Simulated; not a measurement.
## Run report: Al3Ru4, single-point calculation (part 2 of 2)

Continued. System: Al3Ru4 (slab, 28 atoms in the cell). Method: DFT, PBE, dispersion d3bj, plane waves, PAW, no spin polarisation; cutoff 420 eV, 5×5×1 k-mesh, Gaussian smearing of 0.1 eV. The structure derives from an entry of the Crystallography Open Database.

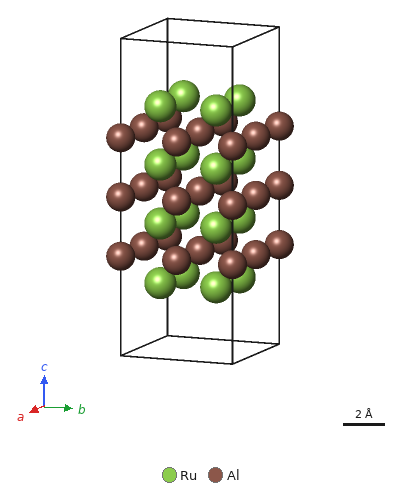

Figure 1. The structure as given in the input (spheres-only view of the cell of the calculation, with the vacuum cut short, seen slightly off an axis). An atom can appear more than once, as a periodic image.

**Log, continued**
```
  k-point 0: bands = ["-67.4324", "-67.4155", "-67.4155", "-67.4095", "-67.3990", "-67.3928", "-67.3928", "-67.3763", "-67.3063", "-67.3023", "-67.2902", "-67.2902", "-67.2862", "-67.2862", "-67.2744", "-67.2703", "-37.6009", "-37.5841", "-37.5841", "-37.5739", "-37.5739", "-37.5603", "-37.5603", "-37.5568", "-37.5568", "-37.5505", "-37.5344", "-37.5344", "-37.4856", "-37.4625", "-37.4625", "-37.4411", "-37.4328", "-37.4328", "-37.4325", "-37.4325", "-37.4095", "-37.4095", "-37.4095", "-37.4095",
      "-37.3630", "-37.3630", "-37.3439", "-37.3439", "-37.3423", "-37.3423", "-37.3309", "-37.3231", "-37.3231", "-37.3183", "-37.3107", "-37.3107", "-37.2990", "-37.2990", "-37.2914", "-37.2801", "-37.2272", "-37.2272", "-37.2258", "-37.2258", "-37.2099", "-37.2099", "-37.2083", "-37.2083", "-4.9938", "-3.9551", "-2.3673", "-1.5957", "-1.5957", "-1.5331", "-1.2899", "-1.2899", "-1.1567", "-1.1567", "-1.1124", "-1.1124", "-0.9006", "-0.8937", "-0.1844", "-0.1844",
      "-0.0983", "-0.0983", "0.4680", "0.5983", "0.6354", "0.6556", "0.6556", "0.8487", "1.1122", "1.1122", "1.1924", "1.2183", "1.3753", "1.5524", "1.5524", "1.6444", "1.7534", "1.7534", "1.7547", "1.7894", "1.7894", "1.8292", "2.3147", "2.3147", "2.7912", "2.7912", "2.7961", "2.8243", "2.8243", "2.8469", "2.8469", "2.8621", "2.8621", "2.9277", "2.9277", "2.9322", "2.9322", "3.0476", "3.0476", "3.3067",
      "3.3067", "3.3542", "3.3542", "3.5627", "3.5627", "3.6513", "3.6513", "3.7258", "3.7258", "3.9446", "3.9446", "4.3482", "4.3482", "4.3842", "4.3958", "4.4096", "4.4096", "4.4569", "4.4673", "4.4673", "4.6222", "4.6354", "4.6354", "4.6799", "4.6799", "4.7593", "4.8442", "4.8442", "4.9138", "4.9138", "5.0991", "5.1415", "5.5147", "5.5147", "5.7483", "5.8043", "5.8043", "5.9951", "6.0497", "6.2278",
      "6.2406", "6.5692", "6.5692", "6.6259", "6.6259", "6.7329", "6.7329", "7.2550", "7.9243", "8.0714", "8.5158", "8.5158", "8.7473", "8.8793", "8.8804", "8.8804"]
  k-point 1: bands = ["-67.4308", "-67.4171", "-67.4139", "-67.4080", "-67.4006", "-67.3944", "-67.3912", "-67.3779", "-67.3048", "-67.3008", "-67.2918", "-67.2887", "-67.2877", "-67.2846", "-67.2759", "-67.2718", "-37.5984", "-37.5814", "-37.5765", "-37.5717", "-37.5632", "-37.5594", "-37.5578", "-37.5528", "-37.5398", "-37.5369", "-37.5367", "-37.5145", "-37.4834", "-37.4647", "-37.4604", "-37.4431", "-37.4306", "-37.4303", "-37.4133", "-37.4131", "-37.4118", "-37.4117", "-37.3907", "-37.3905",
      "-37.3844", "-37.3645", "-37.3635", "-37.3612", "-37.3457", "-37.3435", "-37.3405", "-37.3290", "-37.3249", "-37.3165", "-37.3126", "-37.3089", "-37.3009", "-37.2972", "-37.2932", "-37.2819", "-37.2471", "-37.2459", "-37.2292", "-37.2277", "-37.2256", "-37.2242", "-37.2115", "-37.2100", "-4.8046", "-3.7862", "-2.3275", "-2.2589", "-1.7965", "-1.6106", "-1.4982", "-1.4735", "-1.2264", "-1.1189", "-0.9523", "-0.8656", "-0.7005", "-0.3448", "-0.0222", "-0.0192",
      "0.0336", "0.2407", "0.4604", "0.6687", "0.6915", "0.7176", "0.9148", "0.9418", "1.0353", "1.1060", "1.1610", "1.2459", "1.2741", "1.2916", "1.4798", "1.6672", "1.7881", "1.8104", "1.8392", "1.8460", "1.9354", "1.9781", "2.1876", "2.2303", "2.2395", "2.4492", "2.6184", "2.7341", "2.7961", "2.8184", "2.8191", "2.8408", "2.9133", "2.9559", "2.9684", "2.9785", "2.9928", "3.0805", "3.1736", "3.2459",
      "3.2622", "3.3062", "3.4239", "3.4291", "3.5894", "3.6475", "3.7349", "3.7592", "3.8244", "3.9405", "3.9413", "3.9797", "4.0013", "4.0207", "4.2447", "4.3031", "4.3530", "4.3535", "4.4218", "4.4621", "4.5564", "4.6131", "4.6986", "4.7189", "4.7201", "4.7296", "4.8102", "4.8917", "4.9402", "4.9782", "4.9865", "5.1898", "5.2468", "5.4075", "5.5438", "5.5830", "5.5867", "5.8545", "5.8822", "6.0755",
      "6.3816", "6.3872", "6.6829", "6.7564", "6.8129", "6.8441", "7.0092", "7.3464", "7.8573", "7.9455", "8.2494", "8.5403", "8.6397", "8.9339", "8.9639", "9.0533"]
  k-point 2: bands = ["-67.4266", "-67.4214", "-67.4098", "-67.4047", "-67.4038", "-67.3986", "-67.3871", "-67.3820", "-67.3007", "-67.2968", "-67.2958", "-67.2918", "-67.2848", "-67.2807", "-67.2799", "-67.2758", "-37.5916", "-37.5833", "-37.5746", "-37.5662", "-37.5658", "-37.5586", "-37.5514", "-37.5434", "-37.5084", "-37.4859", "-37.4839", "-37.4777", "-37.4703", "-37.4621", "-37.4551", "-37.4484", "-37.4401", "-37.4248", "-37.4245", "-37.4184", "-37.4181", "-37.4176", "-37.4174", "-37.3967",
      "-37.3622", "-37.3620", "-37.3564", "-37.3505", "-37.3412", "-37.3407", "-37.3357", "-37.3297", "-37.3240", "-37.3176", "-37.3118", "-37.3056", "-37.3042", "-37.2986", "-37.2980", "-37.2978", "-37.2927", "-37.2866", "-37.2793", "-37.2783", "-37.2212", "-37.2198", "-37.2159", "-37.2144", "-4.2563", "-3.4029", "-3.3070", "-2.5973", "-1.9975", "-1.7415", "-1.3369", "-1.2676", "-1.1424", "-1.0416", "-0.8982", "-0.7702", "-0.3930", "-0.1563", "0.3496", "0.3572",
      "0.4061", "0.5131", "0.5984", "0.6246", "0.7685", "0.8012", "0.8955", "0.9037", "0.9885", "1.0089", "1.1402", "1.1784", "1.2599", "1.3504", "1.4299", "1.4877", "1.6967", "1.7754", "1.8739", "2.0605", "2.1019", "2.1091", "2.1816", "2.2428", "2.2729", "2.3881", "2.5019", "2.5422", "2.5751", "2.7586", "2.8430", "2.8615", "2.8789", "2.9347", "2.9857", "3.0211", "3.0657", "3.1218", "3.1497", "3.1910",
      "3.3290", "3.3409", "3.4198", "3.4203", "3.5045", "3.5089", "3.6353", "3.6443", "3.6487", "3.7620", "3.8218", "3.8526", "3.8744", "3.9038", "3.9471", "4.0752", "4.0957", "4.0993", "4.1217", "4.1703", "4.1964", "4.2746", "4.3334", "4.3949", "4.4240", "4.5529", "4.5605", "4.6217", "4.7725", "4.8349", "4.9804", "5.1568", "5.2097", "5.4754", "5.6589", "5.6823", "5.7630", "5.7924", "6.2582", "6.3893",
      "6.6653", "6.6845", "6.7838", "6.8996", "7.0502", "7.2569", "7.2936", "7.3701", "7.4136", "7.5197", "7.5800", "8.4298", "9.0088", "9.1524", "9.1892", "9.3053"]
  k-point 5: bands = ["-67.4208", "-67.4156", "-67.4156", "-67.4105", "-67.3980", "-67.3929", "-67.3929", "-67.3878", "-67.2952", "-67.2912", "-67.2903", "-67.2903", "-67.2862", "-67.2862", "-67.2854", "-67.2813", "-37.5828", "-37.5748", "-37.5748", "-37.5672", "-37.5000", "-37.5000", "-37.4944", "-37.4903", "-37.4777", "-37.4777", "-37.4721", "-37.4700", "-37.4686", "-37.4628", "-37.4628", "-37.4560", "-37.4346", "-37.4305", "-37.4256", "-37.4256", "-37.4126", "-37.4092", "-37.4042", "-37.4042",
      "-37.3550", "-37.3550", "-37.3547", "-37.3547", "-37.3499", "-37.3495", "-37.3470", "-37.3465", "-37.3173", "-37.3109", "-37.3109", "-37.3055", "-37.3047", "-37.2993", "-37.2993", "-37.2931", "-37.2931", "-37.2924", "-37.2906", "-37.2898", "-37.2859", "-37.2859", "-37.2850", "-37.2850", "-3.5778", "-2.8147", "-2.8147", "-2.7251", "-2.2117", "-2.1053", "-2.1053", "-1.6625", "-1.6115", "-1.4004", "-1.4004", "-1.0873", "0.4897", "0.6826", "0.8142", "0.8236",
      "0.9381", "0.9381", "0.9553", "0.9553", "1.0841", "1.0841", "1.1153", "1.2305", "1.2607", "1.2607", "1.3606", "1.4704", "1.5515", "1.5515", "1.5677", "1.7300", "1.7518", "1.7694", "1.8462", "2.0112", "2.0112", "2.0278", "2.1275", "2.1275", "2.6198", "2.6251", "2.6950", "2.6950", "2.7236", "2.7236", "2.8029", "2.8367", "2.9366", "3.0209", "3.0209", "3.0855", "3.1291", "3.1291", "3.1450", "3.2396",
      "3.2396", "3.3401", "3.3486", "3.3486", "3.3487", "3.4065", "3.4352", "3.4352", "3.4828", "3.5056", "3.5151", "3.5151", "3.5398", "3.5813", "3.7202", "3.7319", "3.7445", "3.7445", "3.8180", "3.8782", "3.9172", "3.9172", "3.9229", "3.9340", "3.9662", "3.9920", "4.0163", "4.0163", "4.0178", "4.0800", "4.0800", "4.1714", "4.1714", "4.1794", "4.2397", "4.3446", "5.7413", "6.0273", "6.0273", "6.1926",
      "6.3866", "6.8826", "6.8826", "7.8143", "8.0392", "8.1167", "8.1167", "8.2768", "8.5595", "8.5595", "9.3080", "9.4158", "9.4223", "9.6571", "9.6666", "9.6666"]
```

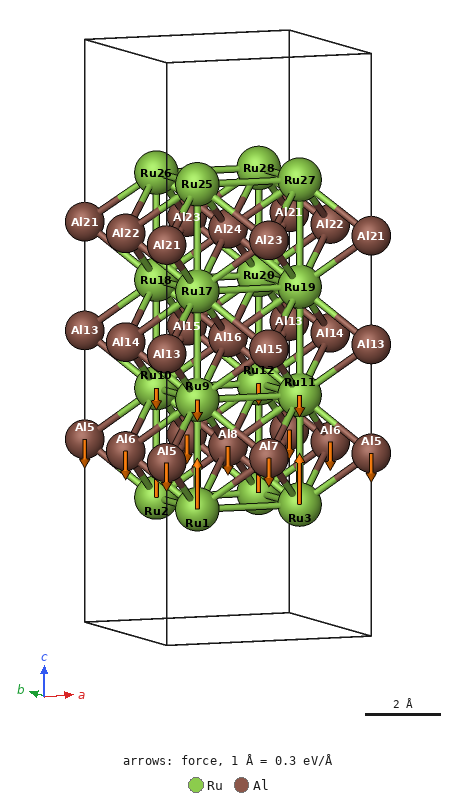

Figure 2. Forces on the atoms as orange arrows (ball-and-stick view of the cell of the calculation, with the vacuum cut short, seen slightly off an axis; atoms are numbered from 1 in the order of the input); the smallest are left out. The largest act on Ru1, Ru2, Ru3, Ru4 (0.42 eV/Å); Al5, Al6, Al7, Al8 (0.24 eV/Å); Ru9, Ru10, Ru11, Ru12 (0.18 eV/Å). The geometry is not a stationary point of this energy.

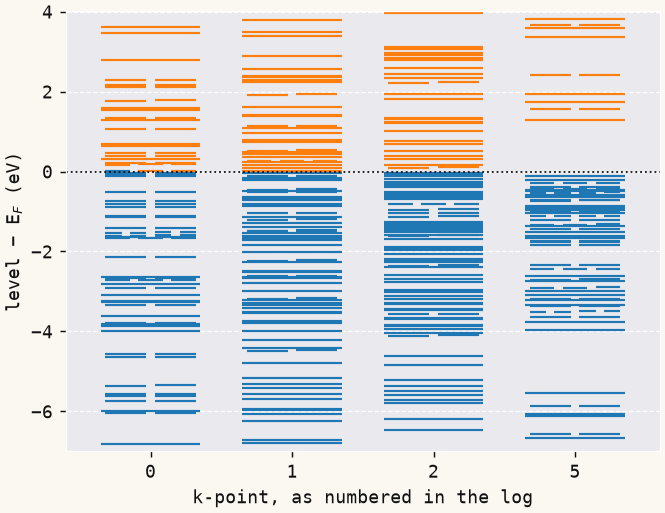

Figure 3. Kohn–Sham levels near the Fermi level (dotted) at the few k-points that the log prints; levels within 0.02 eV of each other stand side by side. The system is metallic on the full mesh.

**Summary**

```csv
quantity,value
outcome,converged
electrons treated,292
free energy,−100520.6607 eV
Fermi energy,4.456 eV
gap on the k-point mesh,none (metallic)
largest force (length of the vector),0.424 eV/Å
wall time,28 s (CPU time 1.8 min)
peak memory,3 GiB
```

**Remarks**

Settings noted for this run: scf.lower_state_search set to standard.
